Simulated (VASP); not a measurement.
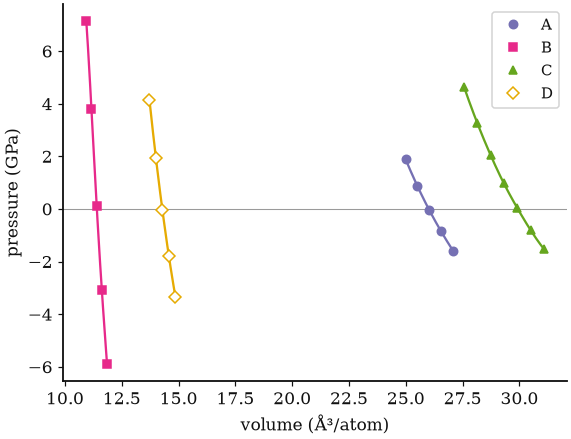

Plotted: pressure against volume, with one curve for each element, for Cu, In, Pb and Zn (all in space group P6_3/mmc (No. 194)). The labels are replaced by letters.

Computed with VASP 6.6.1: plane-wave DFT, no spin polarisation; energies at scaled volumes of the given cell, shape and fractions fixed, counted from the fit's minimum, third-order Birch-Murnaghan fit. Level: PBEsol.

occupations Fermi–Dirac; smearing width 0.05 eV; potentials VASP PAW PBE potentials, recommended; wave cutoff 520 eV.

**Which letter stands for which compound?**

A: In; B: Cu; C: Pb; D: Zn.

Limits of the calculation: spin-orbit coupling left out, heavy elements (Pb); the atomic fractions, and in a volume scan the shape, are frozen while scaling, which makes layered, chain and framework solids too stiff.

Time and hardware: 24 timed runs behind this (inputs of 2 atoms) took 13 s to 3.6 min of wall time each (median 20 s), on one MPI rank of Intel Xeon Platinum 8259CL (Skylake/Cascade Lake) or Intel Xeon Platinum 8488C (Sapphire Rapids). The hosts were shared with other jobs.
